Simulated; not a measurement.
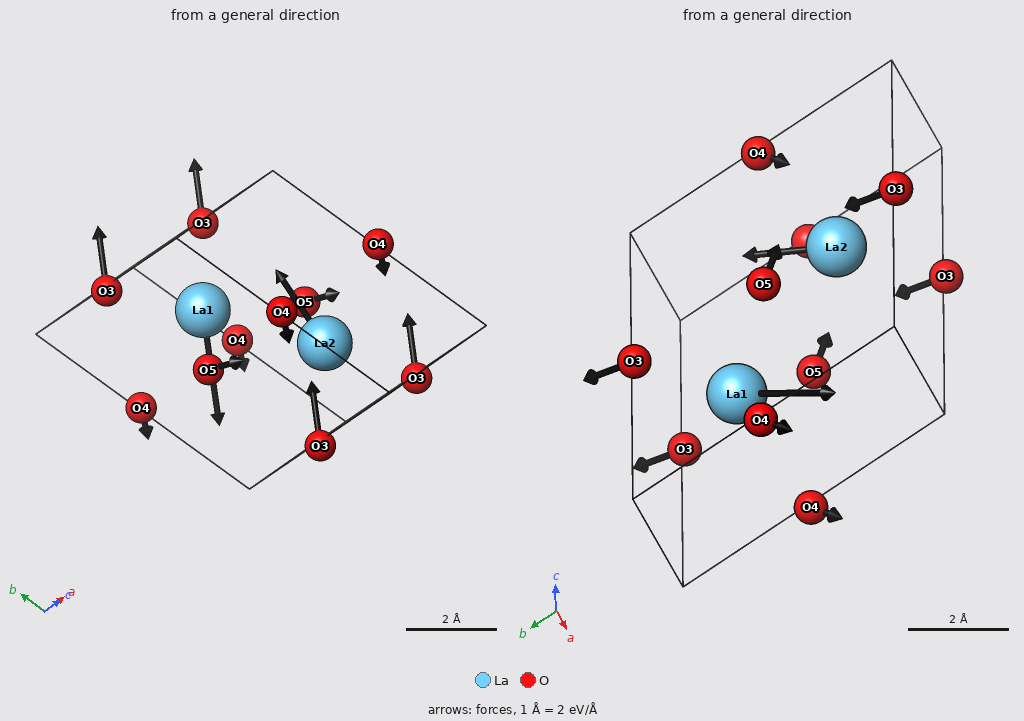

Spheres-only drawing of the structure, looking from two general directions. The edges of the cell (the run's own, in a reduced setting) are marked. The arrows are the computed forces on the atoms.

System: La2O3. Calculation details: DFT PBE, scalar-relativistic, plane waves, PAW; wavefunction cutoff 420 eV, k-points about 0.24 Å⁻¹ apart, Gaussian smearing of 0.05 eV, no spin polarisation.

Q: Has this structure been optimised to equilibrium?

A: No. The atoms still feel forces of up to about 4.1 eV/Å, far above a usual threshold of 0.01 to 0.03 eV/Å.

Q: Which atom has the biggest force on it?

A: La1, about 4.1 eV/Å.

Q: List the mean force on each species.

A: Mean magnitudes: about La 3.5 eV/Å, O 1.6 eV/Å.

The model was built from a structure as deposited in the Crystallography Open Database. The cell was then strained or its atoms displaced on purpose. It was the input of a calculation with the program.

Timing: the PBE single point behind this (5 atoms in its input) took 10 s of wall time on 4 threads of AMD EPYC 7R13 (Zen 3), with a peak memory of 0.66 GiB. The host was shared, so the time is rough. The program was a development build.
